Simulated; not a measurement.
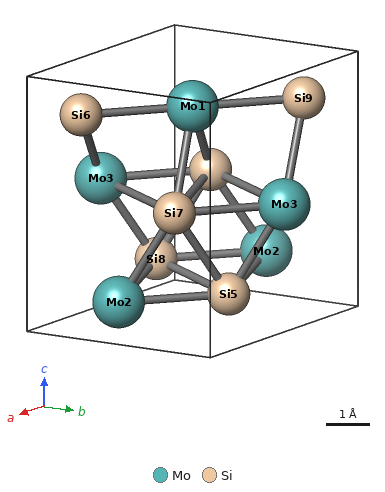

Figure 1. The structure of run 1 (ball-and-stick view of the cell of the calculation, seen at an oblique angle; atoms are numbered from 1 in the order of the input). An atom can appear more than once, as a periodic image. Near neighbours in the periodic cell (some may lie outside the picture): Mo has 10 Si at 2.57 to 2.67 Å; Si has 5 Mo at 2.57 to 2.67 Å and 5 Si at 2.55 to 2.67 Å.

# MoSi$_{2}$: one change and its effect

System: MoSi$_{2}$ (P6₂22, 9 atoms in the cell).
Method of run 1: Kohn-Sham DFT of a periodic cell, RPBE, built-in PAW, no spin polarisation.

The structure derives from a Materials Project entry. Text and figures count atoms from 1; the logs count them from 0 in places.

Input, run 1:
```yaml
crystal:
  lattice:
    - [4.5854715599, 0.0, 0.0]
    - [-2.29273578, 3.9711348592, 0.0]
    - [0.0, 0.0, 6.5797601]
  atoms:
    - { symbol: Mo, position: [0.5, 0.5, 0.8333333333] }
    - { symbol: Mo, position: [0.0, 0.5, 0.1666666667] }
    - { symbol: Mo, position: [0.5, 0.0, 0.5] }
    - { symbol: Si, position: [0.16387298, 0.32774596, 0.5] }
    - { symbol: Si, position: [0.67225404, 0.83612702, 0.1666666667] }
    - { symbol: Si, position: [0.83612702, 0.16387298, 0.8333333333] }
    - { symbol: Si, position: [0.83612702, 0.67225404, 0.5] }
    - { symbol: Si, position: [0.32774596, 0.16387298, 0.1666666667] }
    - { symbol: Si, position: [0.16387298, 0.83612702, 0.8333333333] }
hamiltonian:
  xc: rpbe
  pseudopotentials: { kind: paw }
kpoints:
  mp_grid: { grid: [5, 5, 3] }
scf:
  occupations: { method: fermi_dirac, width: 0.05 }
output:
  forces: true
  stress: true
  eigenvalues: true
relax:
  f_tol: 0.01
  max_steps: 40
  cell: { stress_tol: 0.05 }
```

Command:
```bash
dft run input.yaml --threads 4 --pin off --max-ram 11264MiB --backend cpu --events-out ev --progress --plain --runs-dir out
```

Hardware: 4 threads of Arm Neoverse V1, 24 GiB of memory available, shared host.

Output, shortened to warnings, some set-up lines, iterations and results (run 1):
```
Basis set: ecut = 420 eV, 2331 PW (Γ), exchange–correlation on 64×64×90 points (8 copies of the dense FFT grid, shifted against one another)
Symmetry: 12 space group operations
k-points: 10 of 75
Initial density: superposition of atomic densities (neutral atoms: chi_scale 0, normalization atom), corrected by the library's trained network
[...]
SCF iter   1: F=—  HF=-18726.374876 eV  |F-HF|=—  |Δ(HF+E_count)|=         —  Δρ=8.05e-3  dr2=8.61e-2  ethr=1.77e-3  ⟨swp⟩=7.4  Hψ=1843  notcnv=0
SCF iter   2: F=—  HF=-18726.366755 eV  |F-HF|=—  |Δ(HF+E_count)|=   8.12e-3  Δρ=3.89e-3  dr2=1.37e-2  ethr=1.30e-4  ⟨swp⟩=1.6  Hψ=511  notcnv=0
SCF iter   3: F=—  HF=-18726.365790 eV  |F-HF|=—  |Δ(HF+E_count)|=   9.66e-4  Δρ=8.38e-4  dr2=5.09e-4  ethr=2.07e-5  ⟨swp⟩=2.0  Hψ=502  notcnv=0
SCF iter   4: F=—  HF=-18726.365754 eV  |F-HF|=—  |Δ(HF+E_count)|=   3.54e-5  Δρ=9.02e-5  dr2=6.46e-6  ethr=7.71e-7  ⟨swp⟩=2.5  Hψ=614  notcnv=0
SCF iter   5: F=—  HF=-18726.365683 eV  |F-HF|=—  |Δ(HF+E_count)|=   7.14e-5  Δρ=1.00e-5  dr2=1.04e-7  ethr=9.78e-9  ⟨swp⟩=2.1  Hψ=602  notcnv=0
[... 30 lines ...]
SCF iter   4: F=—  HF=-18726.432526 eV  |F-HF|=—  |Δ(HF+E_count)|=   4.16e-8  Δρ=7.57e-7  dr2=7.69e-10  ethr=9.52e-12  ⟨swp⟩=2.3  Hψ=753  notcnv=0
SCF iter   5: F=-18726.432526 eV  HF=-18726.432526 eV  |F-HF|=3.64e-12  |Δ(HF+E_count)|=  1.09e-11  Δρ=6.45e-8  dr2=4.11e-12  ethr=1.17e-12  ⟨swp⟩=2.0  Hψ=541  notcnv=0
SCF iter   6: F=-18726.432526 eV  HF=-18726.432526 eV  |F-HF|=7.28e-12  |Δ(HF+E_count)|=  3.64e-12  Δρ=1.19e-8  dr2=1.16e-13  ethr=1.00e-12  ⟨swp⟩=2.8  Hψ=1303  notcnv=0
SCF 5 converged in 6 iterations: F = -18726.432526 eV  dr2 = 1.16e-13
relax step   5: F+E_penalty+E_count = -18726.43252609 eV  Δ(F+E_penalty+E_count) = -9.518e-4 eV  max|allowed force component| = 1.653e-3 eV/Å  Δτ_max = 0.0000 Å  P = +0.011 …
basis re-selected at this cell: Δ(F+E_penalty+E_count) = -9.518e-4 eV, ΔP = +0.005 GPa vs the last step (what re-selecting the basis moved, of the pressure what is left beyond the Pulay correction that the steps carried, after the strain that the cell walked since its last selection, with what the …
SCF converged after 6 iterations
Free energy (F): -18726.432526 eV
Harris-Foulkes:  -18726.432526 eV  (|F-HF|=7.28e-12)
Internal energy: -18726.432243 eV  (E = F + TS)
E sigma→0 (E₀):  -18726.432384 eV
Entropy (-TS):   -0.000284 eV (-0.032 meV/atom)
Fermi energy:    16.149020 eV
--- Per-component energies (eV) ---
  E_band       = -154.272591
  E_kinetic    = 1588.481207
  E_local      = -3479.387496  (includes V_loc(G=0)·N_el)
  E_nonlocal   = 571.297535
  E_hartree    = 1295.206567
  E_xc         = -893.895347
  E_vxc        = -982.539378  (∫ρ·V_xc dr)
  E_paw        = -12718.072971  (= ΣΔE_a)
  E_vpaw       = -442.537792  (= ΣTr[D̂ρ^β])
  E_aug_tail   = 0.000205  (compensation charges beyond the density's cutoff)
  E_ewald      = -5089.644795
  E_core_change = -0.417147  (= ΣΔE_core)
  E_smearing   = -0.000284  (= −TS)
  E_closure    = 0.000000  (closes the sum)
  Σ components = -18726.432526   (vs F -18726.432526, Δ=0.00e0)
--- Forces (eV/Å), atoms counted from 1 ---
  atom   1  Mo    -0.00000000    -0.00000000     0.00000000
  atom   2  Mo    -0.00000000     0.00000000    -0.00000000
  atom   3  Mo     0.00000000     0.00000000     0.00000000
  atom   4  Si    -0.00000000     0.00165348    -0.00000000
  atom   5  Si    -0.00143196    -0.00082674    -0.00000000
  atom   6  Si    -0.00143196     0.00082674     0.00000000
  atom   7  Si     0.00000000    -0.00165348     0.00000000
  atom   8  Si     0.00143196     0.00082674     0.00000000
  atom   9  Si     0.00143196    -0.00082674    -0.00000000
  max |Σ_I F_I| component: 6.09e-17 eV/Å
--- Stress (GPa, compression-positive) ---
        0.016389      -0.000000       0.000000
       -0.000000       0.016389      -0.000000
        0.000000      -0.000000      -0.000281
  P = ⅓ Tr σ = 0.0108 GPa (0.108 kbar)
--- Relaxed structure (4 steps of the walk, 4 accepted, 1 SCFs on fresh bases) ---
  F+E_penalty+E_count = -18726.43252609 eV   max|allowed force component| = 1.653e-3 eV/Å   (the final SCF, on the basis selected at the relaxed cell)
[...]
```

Run 2 used a changed input.

The two runs side by side:

| quantity | run 1 | run 2 |
| --- | --- | --- |
| outcome | converged | converged |
| free energy per atom (eV) | −2080.7147 | −2079.4710 |
| gap on the mesh (eV) | 0.60 | 0.60 |
| pressure (GPa) | 0.01 | 0.01 |
| volume per atom (Å³) | 13.71 | 13.66 |
| largest force (eV/Å) | 0.002 | 0.002 |
| SCF iterations | 30 | 30 |
| irreducible k-points | 10 | 10 |
| wall time (shared host) | 8.9 s | 9.5 s |

Which change of the input explains these differences?

The change (lines with − go, lines with + come):
```diff
-  xc: rpbe
+  xc: revpbe
```

The total energies belong to different methods, so their difference says nothing on which is more stable or more accurate. The volume per atom goes from 13.71 to 13.66 Å³. The functional changes from RPBE to revPBE. The number of SCF iterations is the same.

Output, shortened to warnings, some set-up lines, iterations and results (run 2):
```
Basis set: ecut = 420 eV, 2331 PW (Γ), exchange–correlation on 64×64×90 points (8 copies of the dense FFT grid, shifted against one another)
Symmetry: 12 space group operations
k-points: 10 of 75
Initial density: superposition of atomic densities (neutral atoms: chi_scale 0, normalization atom), corrected by the library's trained network
[...]
SCF iter   1: F=—  HF=-18715.194198 eV  |F-HF|=—  |Δ(HF+E_count)|=         —  Δρ=7.70e-3  dr2=7.59e-2  ethr=1.77e-3  ⟨swp⟩=7.4  Hψ=1839  notcnv=0
SCF iter   2: F=—  HF=-18715.187642 eV  |F-HF|=—  |Δ(HF+E_count)|=   6.56e-3  Δρ=3.72e-3  dr2=1.18e-2  ethr=1.15e-4  ⟨swp⟩=1.6  Hψ=511  notcnv=0
SCF iter   3: F=—  HF=-18715.187048 eV  |F-HF|=—  |Δ(HF+E_count)|=   5.94e-4  Δρ=8.02e-4  dr2=4.39e-4  ethr=1.79e-5  ⟨swp⟩=2.1  Hψ=519  notcnv=0
SCF iter   4: F=—  HF=-18715.187034 eV  |F-HF|=—  |Δ(HF+E_count)|=   1.45e-5  Δρ=8.26e-5  dr2=4.97e-6  ethr=6.65e-7  ⟨swp⟩=2.4  Hψ=602  notcnv=0
SCF iter   5: F=—  HF=-18715.186980 eV  |F-HF|=—  |Δ(HF+E_count)|=   5.41e-5  Δρ=9.48e-6  dr2=7.82e-8  ethr=7.52e-9  ⟨swp⟩=2.2  Hψ=609  notcnv=0
[... 30 lines ...]
SCF iter   4: F=—  HF=-18715.239351 eV  |F-HF|=—  |Δ(HF+E_count)|=   4.04e-8  Δρ=6.45e-7  dr2=5.91e-10  ethr=7.69e-12  ⟨swp⟩=2.4  Hψ=753  notcnv=0
SCF iter   5: F=-18715.239351 eV  HF=-18715.239351 eV  |F-HF|=0.00e0  |Δ(HF+E_count)|=  1.46e-11  Δρ=5.27e-8  dr2=1.68e-12  ethr=1.00e-12  ⟨swp⟩=2.0  Hψ=530  notcnv=0
SCF iter   6: F=-18715.239351 eV  HF=-18715.239351 eV  |F-HF|=0.00e0  |Δ(HF+E_count)|=    0.00e0  Δρ=8.86e-9  dr2=5.66e-14  ethr=1.00e-12  ⟨swp⟩=2.6  Hψ=1236  notcnv=0
SCF 5 converged in 6 iterations: F = -18715.239351 eV  dr2 = 5.66e-14
relax step   5: F+E_penalty+E_count = -18715.23935095 eV  Δ(F+E_penalty+E_count) = -8.061e-4 eV  max|allowed force component| = 1.546e-3 eV/Å  Δτ_max = 0.0000 Å  P = +0.010 …
basis re-selected at this cell: Δ(F+E_penalty+E_count) = -8.061e-4 eV, ΔP = +0.005 GPa vs the last step (what re-selecting the basis moved, of the pressure what is left beyond the Pulay correction that the steps carried, after the strain that the cell walked since its last selection, with what the …
SCF converged after 6 iterations
Free energy (F): -18715.239351 eV
Harris-Foulkes:  -18715.239351 eV  (|F-HF|=0.00e0)
Internal energy: -18715.239070 eV  (E = F + TS)
E sigma→0 (E₀):  -18715.239210 eV
Entropy (-TS):   -0.000281 eV (-0.031 meV/atom)
Fermi energy:    16.189358 eV
--- Per-component energies (eV) ---
  E_band       = -151.937585
  E_kinetic    = 1589.552355
  E_local      = -3473.995500  (includes V_loc(G=0)·N_el)
  E_nonlocal   = 573.063430
  E_hartree    = 1293.192124
  E_xc         = -894.025855
  E_vxc        = -983.273788  (∫ρ·V_xc dr)
  E_paw        = -12707.328345  (= ΣΔE_a)
  E_vpaw       = -443.668528  (= ΣTr[D̂ρ^β])
  E_aug_tail   = 0.000193  (compensation charges beyond the density's cutoff)
  E_ewald      = -5095.386917
  E_core_change = -0.310556  (= ΣΔE_core)
  E_smearing   = -0.000281  (= −TS)
  E_closure    = 0.000000  (closes the sum)
  Σ components = -18715.239351   (vs F -18715.239351, Δ=0.00e0)
--- Forces (eV/Å), atoms counted from 1 ---
  atom   1  Mo     0.00000000     0.00000000     0.00000000
  atom   2  Mo     0.00000000    -0.00000000    -0.00000000
  atom   3  Mo    -0.00000000    -0.00000000     0.00000000
  atom   4  Si    -0.00000000     0.00154624     0.00000000
  atom   5  Si    -0.00133908    -0.00077312     0.00000000
  atom   6  Si    -0.00133908     0.00077312    -0.00000000
  atom   7  Si     0.00000000    -0.00154624    -0.00000000
  atom   8  Si     0.00133908     0.00077312    -0.00000000
  atom   9  Si     0.00133908    -0.00077312     0.00000000
  max |Σ_I F_I| component: 2.43e-17 eV/Å
--- Stress (GPa, compression-positive) ---
        0.016155       0.000000       0.000000
        0.000000       0.016155       0.000000
        0.000000       0.000000      -0.001746
  P = ⅓ Tr σ = 0.0102 GPa (0.102 kbar)
--- Relaxed structure (4 steps of the walk, 4 accepted, 1 SCFs on fresh bases) ---
  F+E_penalty+E_count = -18715.23935095 eV   max|allowed force component| = 1.546e-3 eV/Å   (the final SCF, on the basis selected at the relaxed cell)
[...]
```

For both runs: Points of doubt noted for this run: forces on files of another functional.
